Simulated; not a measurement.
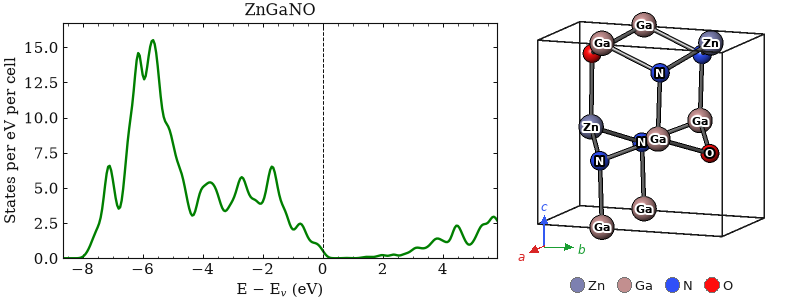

Density of states, beside the structure. Energies are counted from the top of the valence band. The curve is built from the levels of the k mesh with Gaussians 0.3 eV wide, which also blur the band edges.

The input:

```
crystal:
  lattice:
    - [3.2269419313, 0.0, 0.0]
    - [0.0, 5.5407662012, 0.0]
    - [0.0, 0.0, 5.229624341]
  atoms:
    - { symbol: Zn, position: [0.5, 0.1749431101, 0.4905283905] }
    - { symbol: Zn, position: [0.5, 0.8250568899, 0.9905283905] }
    - { symbol: Ga, position: [0.0, 0.3482126645, 0.0067260439] }
    - { symbol: Ga, position: [0.0, 0.6517873355, 0.5067260439] }
    - { symbol: "N", position: [0.0, 0.3367708331, 0.3672230862] }
    - { symbol: "N", position: [0.0, 0.6632291669, 0.8672230862] }
    - { symbol: O, position: [0.5, 0.1804696361, 0.8895184794] }
    - { symbol: O, position: [0.5, 0.8195303639, 0.3895184794] }
kpoints:
  mp_grid: { grid: [8, 6, 6] }
  band_path:
    path:
      - [0.0, 0.0, 0.0]
      - [0.5, 0.0, 0.0]
      - [0.5, 0.5, 0.0]
      - [0.0, 0.5, 0.0]
      - [0.0, 0.0, 0.5]
      - [0.5, 0.0, 0.5]
      - [0.5, 0.5, 0.5]
      - [0.0, 0.5, 0.5]
      - [0.0, 0.239583, 0.0]
    npoints: 1
hamiltonian:
  xc: r2scan
scf:
  occupations: { method: fixed }
  n_extra_bands: 6
output:
  forces: true
  stress: true
  eigenvalues: true
  write_density: true
  write_potential: true
  elf: true
  volumetric_format: npy
```

Run as:
```bash
dft run input.yaml --threads 4 --pin off --max-ram 5529MiB --backend cpu --events-out ev --progress --plain --runs-dir out
```

Metal or insulator, going by the density of states?

There is a gap; over the k points computed it is 0.80 eV.

How wide is the upper valence band?

The upper group of valence states starts about 7.9 eV under the valence-band top, with a gap beneath it; it holds about 44 electrons a cell.

Timing: the r2SCAN single point behind this (8 atoms in its input) took 40 s (wall time) on 4 threads of Intel Xeon at 2.5 GHz (Skylake/Cascade Lake), with a peak memory of 0.76 GiB. The host was shared with other jobs. The program was a development build.
